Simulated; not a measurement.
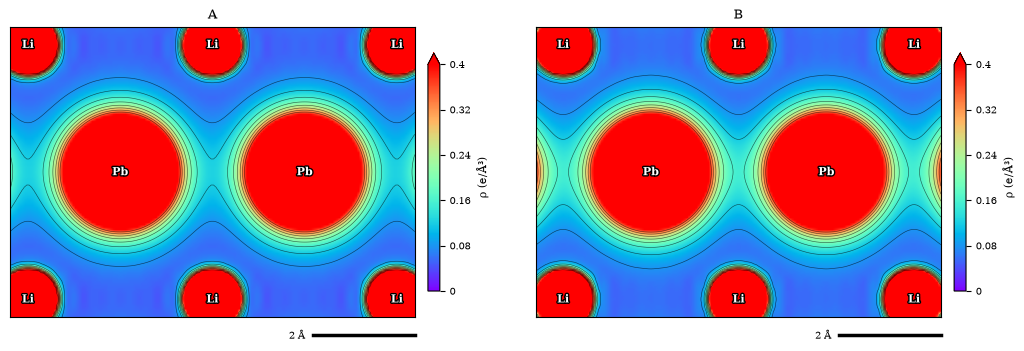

LiPb. The valence electron density of two cells that differ in size and shape, on the (11̄0) plane of each (indices in the axes of the calculation cell), at one length scale and on one colour scale: A has 22.4 Å³ an atom and B 21.3.

Space group P4/mmm; computed without spin polarisation.

Theory: DFT r2SCAN, scalar-relativistic, plane waves, PAW.

In a PAW calculation such maps are meaningful between the atoms, not at the nuclei.

### What does the compression do to the bonding and the properties?

From the larger cell to the smaller, Li–Pb goes from 3.08 to 3.02 Å, and the density at its midpoint from 0.14 to 0.15 e/Å³; the pressure goes from −0.3 to 1.6 GPa.

Timing: of two timed runs behind this (r2SCAN single point; inputs of 2 atoms), the shorter needed 33 s of wall time and the longer 34 s, on one thread of Arm Neoverse V1. The hosts were shared, so the times are rough. The program was a development build.
